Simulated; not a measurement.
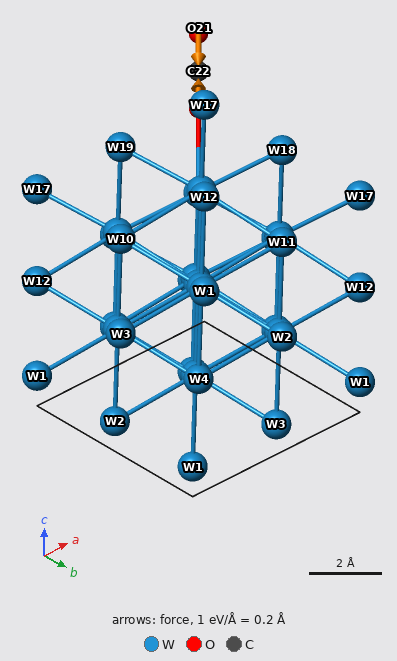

Starting geometry of a slab of composition W20CO2 (cut from the Im-3m phase) with the computed forces as orange arrows. The picture is a ball-and-stick view of the cell of the calculation, outlined in the plane, without the vacuum (origin shifted), seen from a free direction.

Case: 1 CO2 a cell, donor, over a top W site. The slab is the (1 0 0) face of W with CO2 on it. 8 atoms are held fixed.

All numbers below come from DFT PBE, scalar-relativistic, plane waves, PAW. Settings: plane-wave cutoff 420 eV; k-point mesh 3 × 3 × 1; occupations gaussian; smearing width 0.1 eV; no spin polarisation; dipole correction; atoms relaxed in a fixed cell; force threshold 0.04 eV/Å; at most 100 steps.

**What follows when this structure is relaxed?**

It isn't relaxed: the largest force vector, on an O atom, is 5.48 eV/Å. The final displacements have little in common with the starting forces (cosine between the two patterns 0.15). After 5 accepted moves (8 points after the start) the energy has fallen by 0.406 eV per cell of the calculation. Largest force component left free by the constraints: 5.5 eV/Å at the start, 0.0073 eV/Å at the end. The line search rejected the trial steps at points 2, 4 of the run, counted from 0. 1 step only repeated the SCF at the same geometry. The largest move is that of an O atom, 0.44 Å along the normal (−c). By element the largest moves are O 0.44 Å, C 0.37 Å, W 0.03 Å. The cell doesn't change. Among the contacts that change: O–W 2.780 → 2.444 Å, C–O 1.238 → 1.168 Å, W–W 3.045 → 3.074 Å, W–W 2.643 → 2.657 Å.

Limits of the set-up: the periodic images lie only 6.4 Å apart, so the values are limited by the cell's size.

Cost: the PBE relaxation behind this (23 atoms in its input) took 99 s on 4 threads of Intel Xeon 6975P-C (Granite Rapids), with a peak memory of 2.6 GiB. Command: `dft run input.yaml --threads 4 --pin off --max-ram 10240MiB --backend cpu --events-out ev --progress --plain --runs-dir out`. The host was shared with other jobs. The program was a development build.
